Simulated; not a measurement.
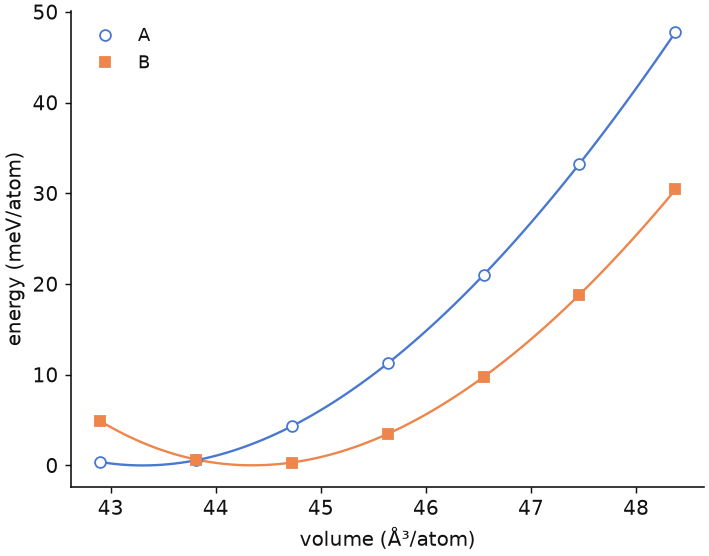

The figure compares two calculations of the energy against volume, each curve from its own zero. The first is for CdS, space group P3m1 (No. 156).

The cell holds 2 atoms.

How it was computed, with an electronic-structure code: all-electron LAPW DFT, no spin polarisation; energies at scaled volumes of the given cell, shape and fractions fixed, counted from the fit's minimum, third-order Birch-Murnaghan fit. Level: r2SCAN.

```csv
setting,value
k mesh,7×7×5
occupations,Fermi–Dirac
smearing width,0.05 eV
potentials,"all electron LAPW, scalar relativistic"
program settings,basis error eV/atom 0.001
```

In the second, the level changes from r2SCAN to PBEsol.

> Which of A and B is the second calculation, and what did the change do?

A. The equilibrium volume falls from 44.35 to 43.30 Å³/atom (−2.4 %) and the bulk modulus hardly changes (31.2 and 31.7 GPa).

For both, limits of the calculation: the atomic fractions, and in a volume scan the shape, are frozen while scaling, which makes layered, chain and framework solids too stiff.

V0 and the bulk modulus come from third-order Birch–Murnaghan fits.

Wall-clock times with 2 atoms in the input: PBEsol equation of state, 4.7 min; r2SCAN equation of state, 6 min. They ran on one thread of Arm Neoverse N1. The times give a sense of scale, and aren't a controlled comparison. The hosts were shared, and the program was a development build.
